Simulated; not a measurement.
```cif
data_structure
_symmetry_space_group_name_H-M 'P 1'
_symmetry_Int_Tables_number 1
_cell_length_a 9.5088
_cell_length_b 9.5088
_cell_length_c 9.5088
_cell_angle_alpha 109.471
_cell_angle_beta 109.471
_cell_angle_gamma 109.471
_cell_volume 661.84
loop_
_atom_site_label
_atom_site_type_symbol
_atom_site_fract_x
_atom_site_fract_y
_atom_site_fract_z
_atom_site_occupancy
Ba1 Ba 0.25000 0.25000 0.50000 1
Ba2 Ba 0.25000 0.50000 0.25000 1
Ba3 Ba 0.25000 0.75000 0.00000 1
Ba4 Ba 0.00000 0.25000 0.75000 1
Ba5 Ba 0.25000 0.00000 0.75000 1
Ba6 Ba 0.00000 0.50000 0.50000 1
Ba7 Ba 0.00000 0.75000 0.25000 1
Ba8 Ba 0.75000 0.25000 0.00000 1
Ba9 Ba 0.00000 0.00000 0.00000 1
Ba10 Ba 0.75000 0.50000 0.75000 1
Ba11 Ba 0.75000 0.75000 0.50000 1
Ba12 Ba 0.50000 0.25000 0.25000 1
Ba13 Ba 0.75000 0.00000 0.25000 1
Ba14 Ba 0.50000 0.50000 0.00000 1
Ba15 Ba 0.50000 0.75000 0.75000 1
Ba16 Ba 0.50000 0.00000 0.50000 1
O1 O 0.25000 0.50000 0.75000 1
O2 O 0.25000 0.75000 0.50000 1
O3 O 0.25000 0.00000 0.25000 1
O4 O 0.00000 0.50000 0.00000 1
O5 O 0.25000 0.25000 0.00000 1
O6 O 0.00000 0.75000 0.75000 1
O7 O 0.00000 0.00000 0.50000 1
O8 O 0.75000 0.50000 0.25000 1
O9 O 0.00000 0.25000 0.25000 1
O10 O 0.75000 0.75000 0.00000 1
O11 O 0.75000 0.00000 0.75000 1
O12 O 0.50000 0.50000 0.50000 1
O13 O 0.75000 0.25000 0.50000 1
O14 O 0.50000 0.75000 0.25000 1
O15 O 0.50000 0.00000 0.00000 1
O16 O 0.50000 0.25000 0.75000 1
```

Space group Fm-3m; a structure from a database of computed crystals, not necessarily the ambient phase.

Method: DFT PBEsol, scalar-relativistic, plane waves, PAW.

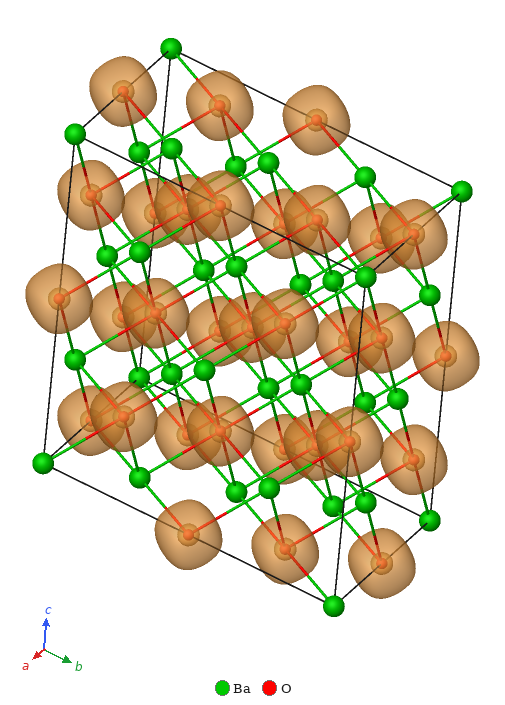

BaO. Isosurface of the ELF at 0.65 (orange), seen slightly off an axis. Only the valence region is drawn (cores and ρ < 0.01 e/Å³ removed). Sticks mark near contacts.

Core electrons are frozen (PAW), and the valence fields are smoothed inside the atomic spheres.

Question: Describe the localisation domains.

Answer: The surface consists of 16 regions wrapped around O (the valence shell of each), counted in one cell of 32 atoms. Any copies at cell faces, edges or corners count once. Profiles from the grid: Ba–O (2.74 Å): the ELF is about 0.15 at the midpoint (an ionic contact with no shared pair).

Run time: the PBEsol single point behind this (32 atoms in its input) took 4 s (wall time) on 8 threads of Intel Xeon Platinum 8488C (Sapphire Rapids), with a peak memory of 1.5 GiB. Launch command: `dft run input.yaml --threads 8 --pin off --max-ram 14336MiB --backend cpu --events-out ev --progress --plain --runs-dir out`. The host was shared, and the program was a development build.
